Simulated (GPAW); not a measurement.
**VS2: density, localisation and related maps**

```
CELL_PARAMETERS angstrom
3.26967 0.00000 0.00000
-1.63483 2.83161 0.00000
0.00000 0.00000 5.93307
ATOMIC_POSITIONS crystal
V 0.00000 0.00000 0.00000
S 0.33333 0.66667 0.23938
S 0.66667 0.33333 0.76062
```

Space group P-3m1; a structure from a database of computed crystals, not necessarily the ambient phase; computed pressure about −5 GPa in this cell; spin-polarised.

Method: Kohn-Sham DFT of a periodic cell, PBEsol, PAW data sets made by gpaw-setup for the functional in GPAW.

Core electrons are frozen (PAW), and the valence fields are smoothed inside the atomic spheres.

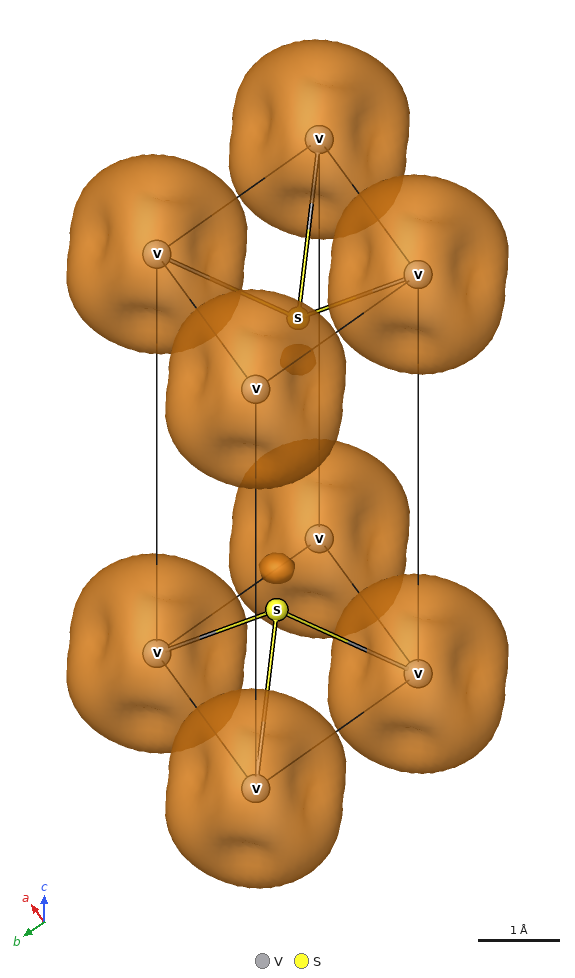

Figure 1. Isosurfaces of the spin density (up minus down) at +0.02 (orange) and −0.02 e/Å³ (purple), seen at an oblique angle. Sticks mark near contacts.

Question: Which atoms carry the moments, and with what signs?

Answer: The spin density sits on V: +0.6 μB in one cell of 3 atoms: parallel moments, as they must be, since the calculation's own cell holds one magnetic site. The cell of the calculation (3 atoms) carries 0.6 μB of net spin moment. Only one sign reaches the isovalue.

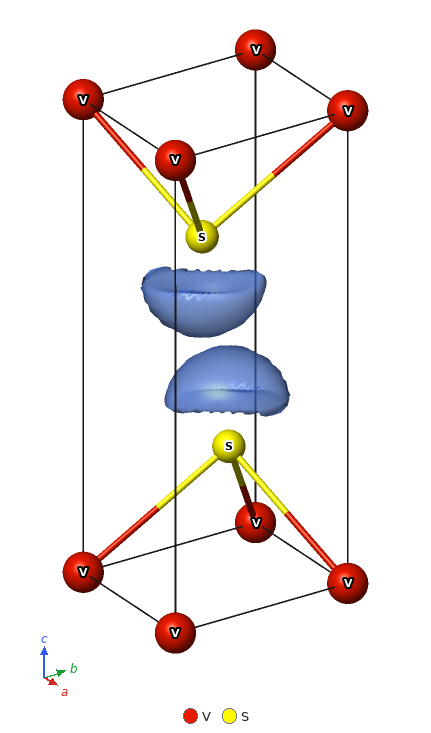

Figure 2. Isosurface of the ELF at 0.85 (blue), seen slightly off an axis. Only the valence region is drawn (cores and ρ < 0.01 e/Å³ removed). Sticks mark near contacts.

Question: Identify the bonds, lone pairs and shells in this picture.

Answer: The ELF exceeds this value in two lobes on S, pointing away from the bonds (non-bonding electrons), counted in one cell of 3 atoms. Any copies at cell faces, edges or corners count once.


V–S (2.36 Å): the ELF peaks at about 0.80 in the valence shell of S, 0.9 Å from its nucleus, and is about 0.50 at the midpoint.

Cost: the GPAW run behind this (3 atoms in its input) took 2.9 min of wall time on one thread of Arm Neoverse N1. The host was shared with other jobs.
